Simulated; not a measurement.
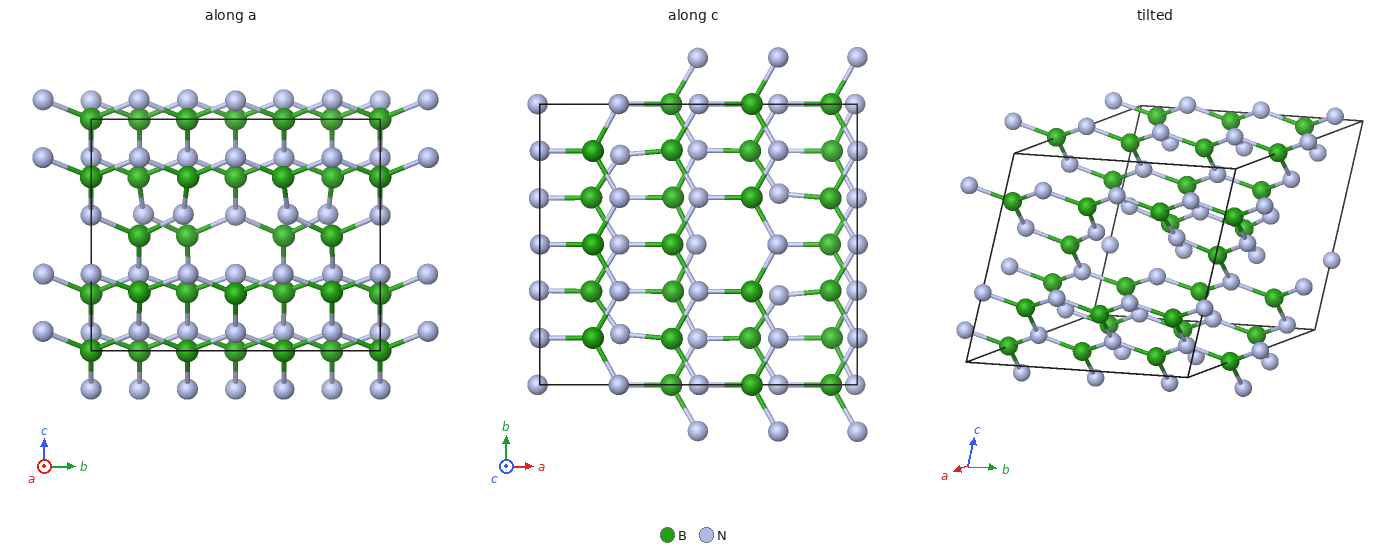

A ball-and-stick rendering, viewed along the a axis, along the c axis and slightly off an axis. The lines enclose the conventional unit cell; boundary atoms appear with their images. Some neighbours outside the box are added.

The box has a = 10.04 Å, b = 7.51 Å, c = 7.11 Å, α = 90.00°, β = 122.20°, γ = 90.00°.

A stick is drawn for B–N up to 1.80 Å (cut-off distances).

The composition is B$_{11}$N$_{12}$.

**What are the crystal system and the lattice centring?**

Base-centred monoclinic.

**What is B bonded to?**

Three N in a distorted trigonal planar arrangement at about 1.4 to 1.5 Å.

**How far does the bonding extend?**

The contacts within bonding distance build B11N12 layers parallel to (10-1).

It goes back to a structure listed in the Materials Project. Later steps of the study changed the cell or its atoms. It was set up as input for a calculation with the program.

The PBEsol path search behind this (23 atoms in its input) was stopped at its time limit after 36 min of wall time on 4 threads of Arm Neoverse V1, with a peak memory of 2.4 GiB. The host was shared, so the time is rough. The program was a development build.
